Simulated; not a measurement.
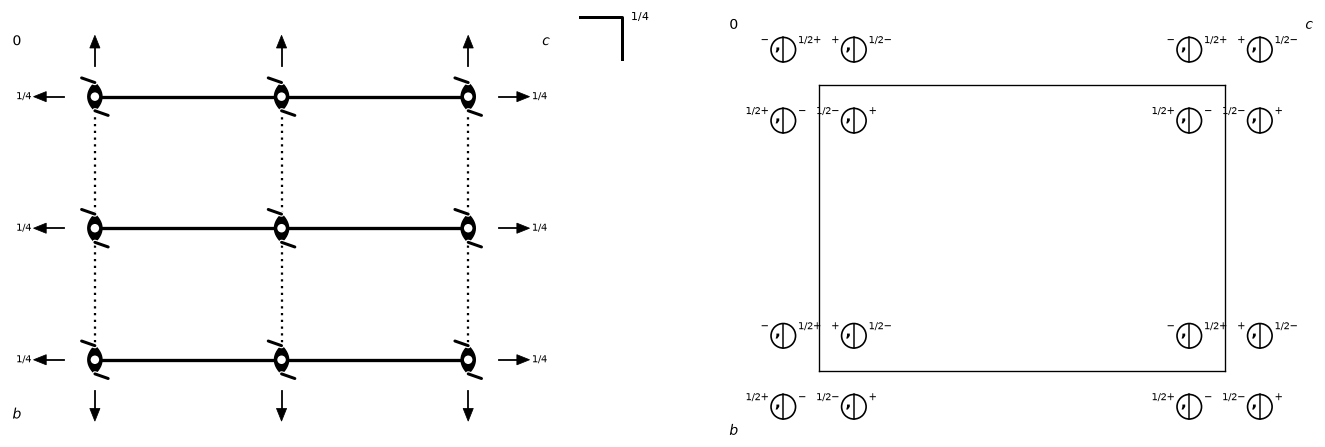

Symmetry elements (left) and general positions (right) of a space group, projected down a, computed from the operations of a computed or model structure of composition RbTeAu.

Symbols follow the International Tables: origin at the upper left, the third axis towards the viewer; heavy, dashed, dotted, dash-dotted and dash-dot-dot lines are mirror, in-plane glide, out-of-plane glide, diagonal (n; with arrows d) and double (e) glide planes seen edge on; arrows at the rim are 2 (full head) and 2₁ (half head) axes in the plane; the corner sign is a plane parallel to the page; fractions are heights. Handed screw axes carry their printed symbol instead of tails.

A circle is a general position, a comma marks the mirror image, + and − with a fraction give the height (along the projection axis: ½+ is ½ plus the coordinate, − is its negative), and a split circle stands for two positions above each other.

### Identify the space group.

Pmma (No. 51); primitive orthorhombic, point group mmm, 8 general positions a cell.

### List the elements shown.

2₁ axes along a at (0, 0), (0, 1/2), (1/2, 0), (1/2, 1/2); inversion centres at (0, 0), (0, 1/2), (1/2, 0), (1/2, 1/2); mirror planes normal to b, at y = 0, 1/2; a glide planes normal to c, at z = 0, 1/2; a mirror plane normal to a at height 1/4; 2 axes along b at height 0; 2 axes along c at height 1/4. Heights repeat every half period; positions are (b, c) fractions, modulo 1.

### Write the general positions (in any order).

x, y, z; −x, −y, −z; −x+1/2, −y, z; x+1/2, y, −z; x+1/2, −y, −z; −x+1/2, y, z; −x, y, −z; x, −y, z

Run time: the calculation behind this (6 atoms in its input) took 11 min on 2 threads (processor not recorded). The program was a development build.
